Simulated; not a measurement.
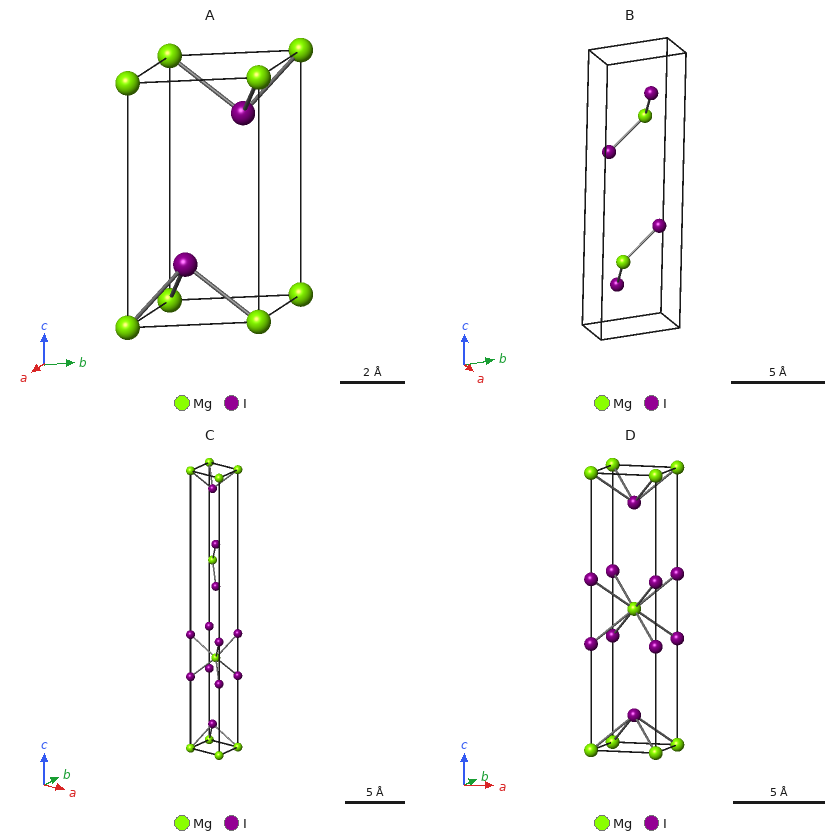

Four structures of MgI$_{2}$, each relaxed to rest (conventional cells in solid outline, small ones repeated, each panel with its own scale). Method: DFT PBE, scalar-relativistic, plane waves, PAW, without spin polarisation.

Question: Give the type and space group of each panel.

Answer: A: cadmium iodide (CdI₂, 1T) type, P-3m1; B: 6 atoms a cell on a primitive triclinic lattice, P-1; C: 9 atoms a cell on a rhombohedral (trigonal R) lattice, R3m; D: 6 atoms a cell on a body-centred tetragonal lattice, I4/mmm.

Question: Rank them by energy, lowest first.

Answer: A, then B (+40 meV/atom), C (+158 meV/atom) and D (+453 meV/atom), energies at zero smearing.

Question: Collect the results in a table.

Answer:
| panel | structure | E − E(lowest) (meV/atom) | volume (Å³/atom) | gap (eV) |
| --- | --- | --- | --- | --- |
| A | P-3m1 | 0 | 40.2 | 3.63 |
| B | P-1 | 40 | 49.6 | 3.32 |
| C | R3m | 158 | 39.4 | 2.80 |
| D | I4/mmm | 453 | 37.1 | 0.36 |

Some of these may be structure types tried for this composition rather than known phases, and the most stable form need not be among them. Gaps are taken on the k-mesh, the band path or extra points of each run.

Wall-clock times: PBE cell relaxation (3 runs, 3 atoms), 2.4 s to 6.9 min each on 1 to 8 threads; PBE elastic-constant run (6 atoms), 14 min on 4 threads. They ran on various Arm Neoverse and Intel Xeon processors. This isn't a like-for-like benchmark. The hosts were shared with other jobs. The program was a development build.
